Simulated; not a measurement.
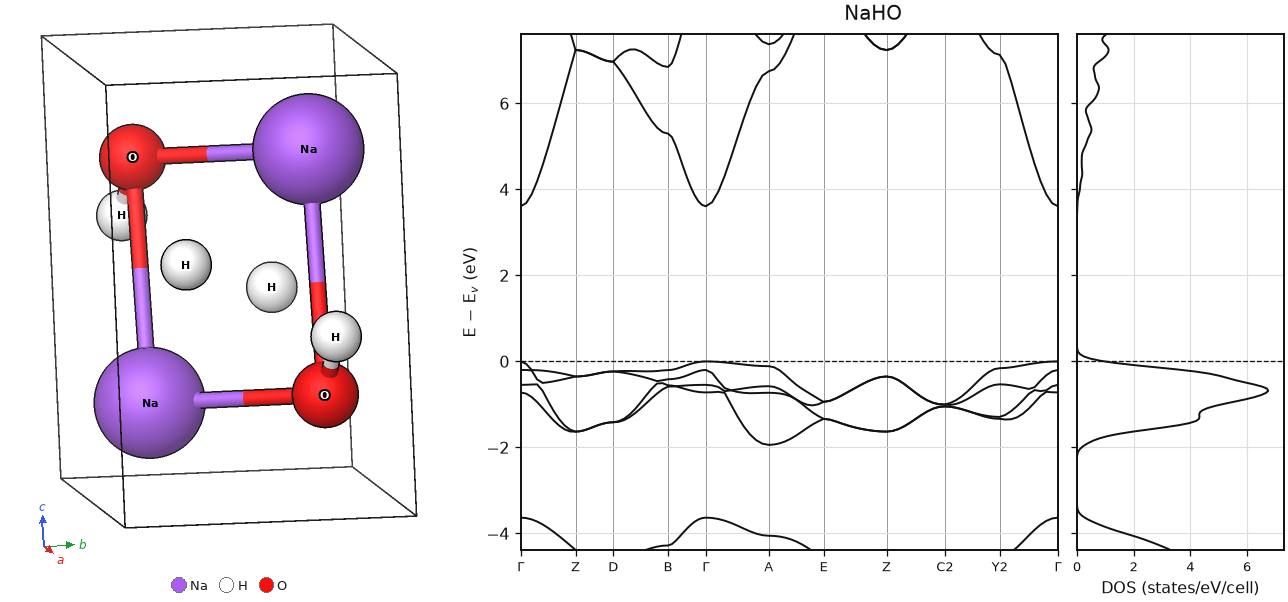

Band structure and density of states, beside the structure. Energies are counted from the top of the valence band. The path runs straight from each named point to the next. The curve is built from the levels of the k mesh with Gaussians 0.3 eV wide, which also blur the band edges.

Structure: NaHO, space group P2_1/m (No. 11), 6 atoms in the cell; a = 3.33 Å, b = 3.47 Å, c = 5.14 Å, α = 90.00°, β = 101.28°, γ = 90.00°.

Computed with an electronic-structure code: DFT, PBE, plane waves, PAW, no spin polarisation, 8×8×6 k mesh, 420 eV cutoff, Fermi-Dirac smearing of 0.02 eV.

Q: Read off the fundamental gap and say whether it is direct.

A: A wide-gap semiconductor or insulator. The gap along this path is 3.61 eV and direct: both edges lie at Γ.

Q: How wide is the upper valence band?

A: The upper group of valence states starts about 1.9 eV under the valence-band top, with a gap beneath it; it holds about 8 electrons a cell.

The atoms aren't at rest in this cell (largest force 0.4 eV/Å), so the relaxed material can differ.

The PBE band structure behind this (6 atoms in its input) needed 3.8 s on 2 threads of AMD EPYC 7R13 (Zen 3), with a peak memory of 0.53 GiB. Command: `dft run input.yaml --threads 2 --pin off --max-ram 29491MiB --backend cpu --events-out ev --progress --plain --runs-dir out`. The host was shared with other jobs. The program was a development build.
